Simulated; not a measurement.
## Geometry relaxation of HfO$_{2}$ (part 2 of 2)

The same run, continued: HfO$_{2}$ (Pmmn, 6 atoms in the cell); DFT PBE, scalar-relativistic, plane waves, PAW, no spin polarisation; cutoff 420 eV, 6×6×4 k-mesh, Gaussian smearing of 0.02 eV. The structure derives from a Materials Project entry. It belongs to a series of runs on one base structure; here: uniaxial strain along a, b, c and atoms relaxed: -1.5 %.

Geometry of the input (Å; fractional positions):
```
3.5502  0.0000  0.0000
0.0000  3.6178  0.0000
0.0000  0.0000  5.2837
Hf 0.5000  0.5000  0.5000
Hf 0.0000  0.0000  0.0000
O  0.0000  0.5000  0.6933
O  0.5000  0.0000  0.8067
O  0.5000  0.0000  0.3067
O  0.0000  0.5000  0.1933
```

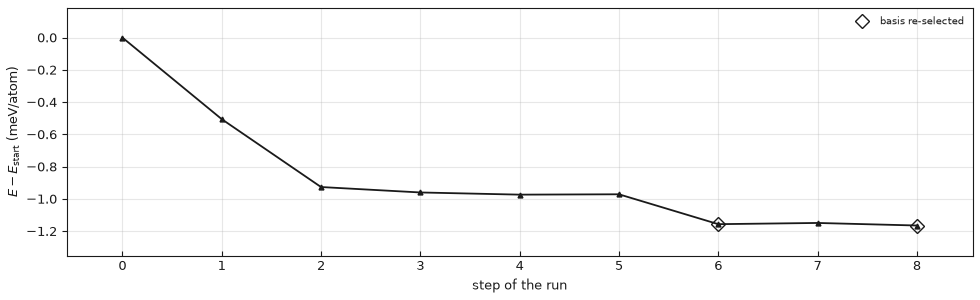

Progress of the relaxation, step by step (the first geometry is step 0 here and step 1 in the log).

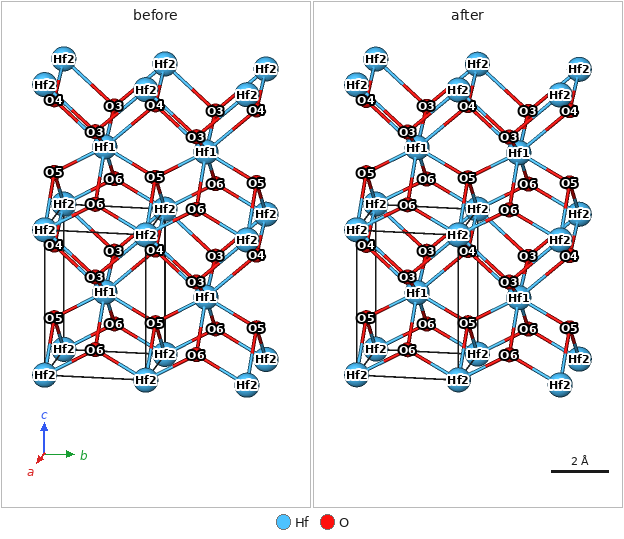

Before (left) and after (right) the relaxation, at one scale (ball-and-stick view of the cell of the calculation, repeated 1 × 2 × 2, seen slightly off an axis). The largest moves relative to the cell, 0.012 Å, are those of Hf1 and Hf2. By element the largest moves are Hf 0.012 Å, O 0.005 Å. Cell: a stays at 3.550 Å, b 3.618 → 3.639 Å (+0.6 %), c 5.284 → 5.273 Å (−0.2 %). Volume +0.4 %. Among the contacts that change: Hf1–O4 2.429 → 2.439 Å, Hf1–O6 2.404 → 2.396 Å, Hf1–O3 2.048 → 2.055 Å. The space group stays Pmmn (No. 59). The energy falls by 1.1 meV per atom in 6 geometry steps. Largest force component: 0.4 eV/Å at the start, 0.00011 eV/Å at the end. Pressure: 2.18 GPa at the start and 1.06 GPa at the end. The basis was re-selected once at an unchanged geometry, which shifts the energy a little without any move. The energy change given includes the shifts at the re-selections in mid-walk, which come without any move. A last SCF at the same geometry on a re-selected plane-wave basis shifts the energy by next to nothing (0.0 meV per atom). (Atoms are counted from 1 in the order of the input.)

```
basis re-selected at this cell: Δ(F+E_penalty+E_count) = -9.541e-5 eV, ΔP = +0.001 GPa vs the last step (what re-selecting the basis moved, of the pressure what is left beyond the Pulay correction that the steps carried, after the strain that the cell walked since its last selection, with what the two solves' SCF thresholds leave and, on support functions, any second-order correction that the steps lacked; it is no measure of the basis error at this ecutwfc). This SCF's stress stands 3.86e-3 GPa from its target on what of the cell is left free (relax.cell.stress_tol is 1.50e-2 GPa) and its largest allowed force component is 1.13e-4 eV/Å (relax.f_tol is 8.00e-3 eV/Å): within both
SCF converged after 7 iterations
Free energy (F): -33723.029664 eV
Harris-Foulkes:  -33723.029664 eV  (|F-HF|=1.46e-11)
Internal energy: -33723.029664 eV  (E = F + TS)
E sigma→0 (E₀):  -33723.029664 eV
Fermi energy:    16.804602 eV
--- Per-component energies (eV) ---
  E_band       = 35.848433
  E_kinetic    = 1542.740289
  E_local      = -11826.006870  (includes V_loc(G=0)·N_el)
  E_nonlocal   = -2294.227471
  E_hartree    = 5406.968108
  E_xc         = -895.275853
  E_vxc        = -909.224470  (∫ρ·V_xc dr)
  E_paw        = -14486.085391  (= ΣΔE_a)
  E_vpaw       = 2708.620642  (= ΣTr[D̂ρ^β])
  E_aug_tail   = 0.010052  (compensation charges beyond the density's cutoff)
  E_ewald      = -11171.152528
  E_smearing   = -0.000000  (= −TS)
  E_closure    = 0.000000  (closes the sum)
  Σ components = -33723.029664   (vs F -33723.029664, Δ=0.00e0)
--- Forces (eV/Å), atoms counted from 1 ---
  atom   1  Hf    -0.00000000     0.00000000    -0.00011318
  atom   2  Hf     0.00000000    -0.00000000     0.00011318
  atom   3  O     -0.00000000     0.00000000    -0.00008072
  atom   4  O      0.00000000    -0.00000000     0.00008072
  atom   5  O      0.00000000     0.00000000     0.00005113
  atom   6  O     -0.00000000    -0.00000000    -0.00005113
  max |Σ_I F_I| component: 6.78e-21 eV/Å
--- Stress (GPa, compression-positive) ---
        3.190882       0.000000       0.000000
        0.000000       0.003857      -0.000000
        0.000000      -0.000000      -0.000163
  P = ⅓ Tr σ = 1.0649 GPa (10.649 kbar)
--- Band table (eV; the first three rows and the last of 48) ---
  k-point 0: bands = ["-45.8820", "-45.8687", "-14.8826", "-14.5574", "-14.5381", "-14.5162", "-14.4610", "-14.4481", "-3.4627", "-1.9300", "-1.7027", "-1.2167", "4.2339", "4.2348", "4.2391", "4.2429", "4.2452", "4.2639", "4.2690", "4.2724", "4.2761", "4.2851", "4.2857", "4.2930", "4.2933", "4.4410", "9.3518", "9.8466", "10.0319", "10.0939", "11.8240", "11.9687", "13.0104", "13.1741", "13.6118", "14.2416", "14.3223", "14.4335", "19.1140", "19.1553", "20.3272", "20.4673", "20.7382", "21.7404", "23.0321", "23.4669"]
  k-point 1: bands = ["-45.8801", "-45.8706", "-14.8325", "-14.5735", "-14.5436", "-14.5250", "-14.4751", "-14.4614", "-3.2366", "-2.0130", "-1.8268", "-1.3067", "4.2353", "4.2363", "4.2399", "4.2449", "4.2468", "4.2671", "4.2704", "4.2753", "4.2755", "4.2825", "4.2832", "4.2905", "4.2905", "4.4071", "9.8591", "10.1831", "10.2463", "10.3924", "11.3891", "11.4493", "12.7948", "13.3903", "13.4274", "13.4926", "14.3518", "14.4639", "19.3194", "19.4173", "20.2415", "20.3361", "21.3982", "22.5754", "23.1525", "23.5414"]
  k-point 2: bands = ["-45.8758", "-45.8749", "-14.7127", "-14.7005", "-14.5147", "-14.5041", "-14.4935", "-14.4930", "-2.6858", "-2.6334", "-1.6008", "-1.5327", "4.2371", "4.2382", "4.2467", "4.2480", "4.2503", "4.2526", "4.2686", "4.2741", "4.2751", "4.2753", "4.2808", "4.2873", "4.3381", "4.3443", "10.4806", "10.5770", "10.8860", "10.8912", "11.1589", "11.2204", "11.7595", "11.7818", "13.7127", "13.7287", "14.3809", "14.4952", "19.7193", "19.7816", "20.0363", "20.0481", "22.7864", "22.8874", "23.4133", "23.7488"]
  k-point 47: bands = ["-45.8657", "-45.8657", "-14.7845", "-14.7845", "-14.7399", "-14.7399", "-14.6007", "-14.6007", "-1.6723", "-1.6723", "-1.5660", "-1.5660", "4.2263", "4.2263", "4.2365", "4.2365", "4.2449", "4.2449", "4.2497", "4.2497", "4.2539", "4.2539", "4.2980", "4.2980", "4.3011", "4.3011", "10.0511", "10.0511", "10.1482", "10.1482", "12.4921", "12.4921", "12.6795", "12.6795", "12.9828", "12.9828", "14.3709", "14.3709", "20.2945", "20.2945", "20.6656", "20.6656", "21.3728", "21.3728", "21.7530", "21.7530"]
--- Relaxed structure (7 steps of the walk, 7 accepted, 2 SCFs on fresh bases) ---
  F+E_penalty+E_count = -33723.02966402 eV   max|allowed force component| = 1.132e-4 eV/Å   (the final SCF, on the basis selected at the relaxed cell)
  cell:  # Å, volume = 68.1262 Å³
    - [3.5502402123, 4.8747047314238486e-113, 2.190935868368483e-82]
    - [4.9674973341778107e-113, 3.639043448417971, -6.130660916501465e-114]
    - [3.260698656944262e-82, -8.953626371818227e-114, 5.273139815139293]
  atoms:
    - { symbol: Hf, position: [0.49999999999999994, 0.5, 0.4977584922318463] }
    - { symbol: Hf, position: [-1.8518315614425838e-19, -1.1922316476271648e-35, 0.0022415077681536438] }
    - { symbol: O, position: [-8.025750854543743e-20, 0.5, 0.6942235537199306] }
    - { symbol: O, position: [0.49999999999999994, 1.3863158693339128e-36, 0.8057764462800691] }
    - { symbol: O, position: [0.49999999999999994, 7.208842520536347e-36, 0.30745824638407593] }
    - { symbol: O, position: [5.868515125191087e-20, 0.5, 0.19254175361592404] }
```

Trajectory as extended XYZ (Å, eV, eV/Å), 9 frames, from step=1 to step=9
```
6
Lattice="3.5502 0.0000 0.0000 0.0000 3.6178 0.0000 0.0000 0.0000 5.2837" Properties=species:S:1:pos:R:3:forces:R:3 step=1 energy=-33723.02268 pressure_GPa=2.18
Hf    1.7751    1.8089    2.6419    0.0000   0.0000  -0.4020
Hf    0.0000    0.0000    0.0000    0.0000   0.0000   0.4020
O     0.0000    1.8089    3.6629    0.0000   0.0000   0.1583
O     1.7751    0.0000    4.2626    0.0000   0.0000  -0.1583
O     1.7751    0.0000    1.6208    0.0000   0.0000   0.1272
O     0.0000    1.8089    1.0211    0.0000   0.0000  -0.1272
6
Lattice="3.5502 0.0000 0.0000 0.0000 3.6491 0.0000 0.0000 0.0000 5.2579" Properties=species:S:1:pos:R:3:forces:R:3 step=2 energy=-33723.02571 pressure_GPa=1.12
Hf    1.7751    1.8246    2.6139    0.0000   0.0000   0.1475
Hf    0.0000    0.0000    0.0150    0.0000   0.0000  -0.1475
O     0.0000    1.8246    3.6519    0.0000   0.0000  -0.0727
O     1.7751    0.0000    4.2349    0.0000   0.0000   0.0727
O     1.7751    0.0000    1.6257    0.0000   0.0000  -0.1414
O     0.0000    1.8246    1.0033    0.0000   0.0000   0.1414
6
Lattice="3.5502 0.0000 0.0000 0.0000 3.6371 0.0000 0.0000 0.0000 5.2785" Properties=species:S:1:pos:R:3:forces:R:3 step=3 energy=-33723.02823 pressure_GPa=1.04
Hf    1.7751    1.8185    2.6270    0.0000   0.0000   0.0234
Hf    0.0000    0.0000    0.0123    0.0000   0.0000  -0.0234
O     0.0000    1.8185    3.6624    0.0000   0.0000  -0.0043
O     1.7751    0.0000    4.2553    0.0000   0.0000   0.0043
O     1.7751    0.0000    1.6249    0.0000   0.0000  -0.0111
O     0.0000    1.8185    1.0144    0.0000   0.0000   0.0111
6
Lattice="3.5502 0.0000 0.0000 0.0000 3.6394 0.0000 0.0000 0.0000 5.2728" Properties=species:S:1:pos:R:3:forces:R:3 step=4 energy=-33723.02844 pressure_GPa=0.99
Hf    1.7751    1.8197    2.6245    0.0000   0.0000  -0.0020
Hf    0.0000    0.0000    0.0118    0.0000   0.0000   0.0020
O     0.0000    1.8197    3.6609    0.0000   0.0000  -0.0008
O     1.7751    0.0000    4.2482    0.0000   0.0000   0.0008
O     1.7751    0.0000    1.6205    0.0000   0.0000   0.0051
O     0.0000    1.8197    1.0158    0.0000   0.0000  -0.0051
6
Lattice="3.5502 0.0000 0.0000 0.0000 3.6379 0.0000 0.0000 0.0000 5.2738" Properties=species:S:1:pos:R:3:forces:R:3 step=5 energy=-33723.02852 pressure_GPa=1.09
Hf    1.7751    1.8189    2.6252    0.0000   0.0000   0.0003
Hf    0.0000    0.0000    0.0117    0.0000   0.0000  -0.0003
O     0.0000    1.8189    3.6609    0.0000   0.0000   0.0010
O     1.7751    0.0000    4.2498    0.0000   0.0000  -0.0010
O     1.7751    0.0000    1.6216    0.0000   0.0000  -0.0012
O     0.0000    1.8189    1.0153    0.0000   0.0000   0.0012
6
Lattice="3.5502 0.0000 0.0000 0.0000 3.6381 0.0000 0.0000 0.0000 5.2737" Properties=species:S:1:pos:R:3:forces:R:3 step=6 energy=-33723.02850 pressure_GPa=1.07
Hf    1.7751    1.8191    2.6251    0.0000   0.0000   0.0001
Hf    0.0000    0.0000    0.0117    0.0000   0.0000  -0.0001
O     0.0000    1.8191    3.6611    0.0000   0.0000   0.0000
O     1.7751    0.0000    4.2495    0.0000   0.0000   0.0000
O     1.7751    0.0000    1.6214    0.0000   0.0000   0.0000
O     0.0000    1.8191    1.0154    0.0000   0.0000   0.0000
6
Lattice="3.5502 0.0000 0.0000 0.0000 3.6381 0.0000 0.0000 0.0000 5.2737" Properties=species:S:1:pos:R:3:forces:R:3 step=7 energy=-33723.02961 pressure_GPa=1.11
Hf    1.7751    1.8191    2.6251    0.0000   0.0000   0.0002
Hf    0.0000    0.0000    0.0117    0.0000   0.0000  -0.0002
O     0.0000    1.8191    3.6611    0.0000   0.0000   0.0001
O     1.7751    0.0000    4.2495    0.0000   0.0000  -0.0001
O     1.7751    0.0000    1.6214    0.0000   0.0000  -0.0002
O     0.0000    1.8191    1.0154    0.0000   0.0000   0.0002
6
Lattice="3.5502 0.0000 0.0000 0.0000 3.6390 0.0000 0.0000 0.0000 5.2731" Properties=species:S:1:pos:R:3:forces:R:3 step=8 energy=-33723.02957 pressure_GPa=1.06
Hf    1.7751    1.8195    2.6248    0.0000   0.0000  -0.0001
Hf    0.0000    0.0000    0.0118    0.0000   0.0000   0.0001
O     0.0000    1.8195    3.6607    0.0000   0.0000  -0.0001
O     1.7751    0.0000    4.2490    0.0000   0.0000   0.0001
O     1.7751    0.0000    1.6213    0.0000   0.0000   0.0001
O     0.0000    1.8195    1.0153    0.0000   0.0000  -0.0001
6
Lattice="3.5502 0.0000 0.0000 0.0000 3.6390 0.0000 0.0000 0.0000 5.2731" Properties=species:S:1:pos:R:3:forces:R:3 step=9 energy=-33723.02966 pressure_GPa=1.06
Hf    1.7751    1.8195    2.6248    0.0000   0.0000  -0.0001
Hf    0.0000    0.0000    0.0118    0.0000   0.0000   0.0001
O     0.0000    1.8195    3.6607    0.0000   0.0000  -0.0001
O     1.7751    0.0000    4.2490    0.0000   0.0000   0.0001
O     1.7751    0.0000    1.6213    0.0000   0.0000   0.0001
O     0.0000    1.8195    1.0153    0.0000   0.0000  -0.0001
```

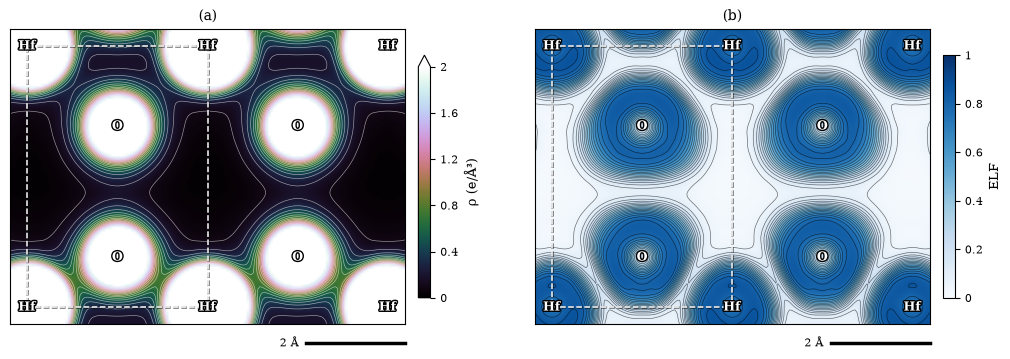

(a) valence electron density; (b) ELF on the (100) plane of the conventional cell. Hf–O (2.08 Å): the density is about 0.79 e/Å³ at the midpoint; the ELF peaks at about 0.85 in the valence shell of O, 0.6 Å from its nucleus, and drops to about 0.20 between the two atoms. Away from the nuclei the density in this plane falls to 0.02 e/Å³ at its lowest. The strong features right at Hf lie inside the PAW spheres (semicore, d or f shells) and say nothing about bonding. Core electrons are frozen (PAW), so the fields are smoothed inside the atomic spheres.

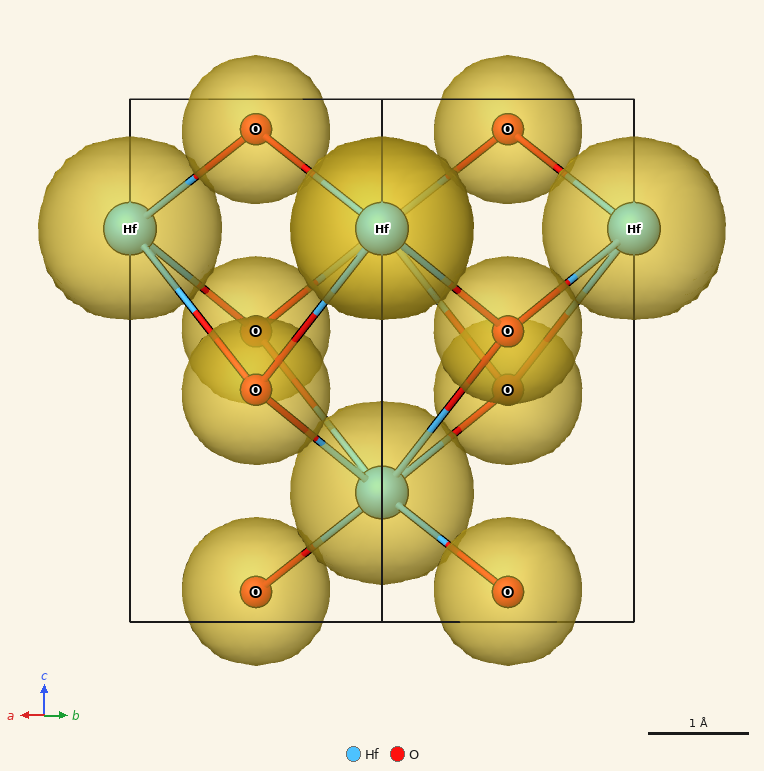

Isosurface of the valence electron density at 1 e/Å³ (yellow), seen along [110]. Sticks mark near contacts. The outline is the cell set on symmetry axes. At this value the density breaks into separate islands; it holds about 80 % of the electrons treated as valence (semicore included). It is pinched off along the Hf–O (2.06 Å) contacts. On the grid the lowest density along these lines, outside the cores, is 0.79 e/Å³ (Hf–O, 2.06 Å).

Results in brief

- outcome: converged
- space group (tolerance 0.01 Å): Pmmn (59)
- electrons treated: 76
- free energy: −33723.0297 eV
- Fermi energy: 16.805 eV
- gap on the k-point mesh: 4.62 eV
- pressure: 1.06 GPa
- final volume: 68.13 Å³
- largest force (length of the vector) at the end: under 0.001 eV/Å
- final cell: a = 3.550 Å, b = 3.639 Å, c = 5.273 Å, α = 90.00°, β = 90.00°, γ = 90.00°
- wall time: 77 s
- peak memory: 0.41 GiB

Notes

Spin–orbit coupling is left out, which matters for Hf.

Hardware: one thread of Arm Neoverse V2. The host was shared, and the program was a development build.
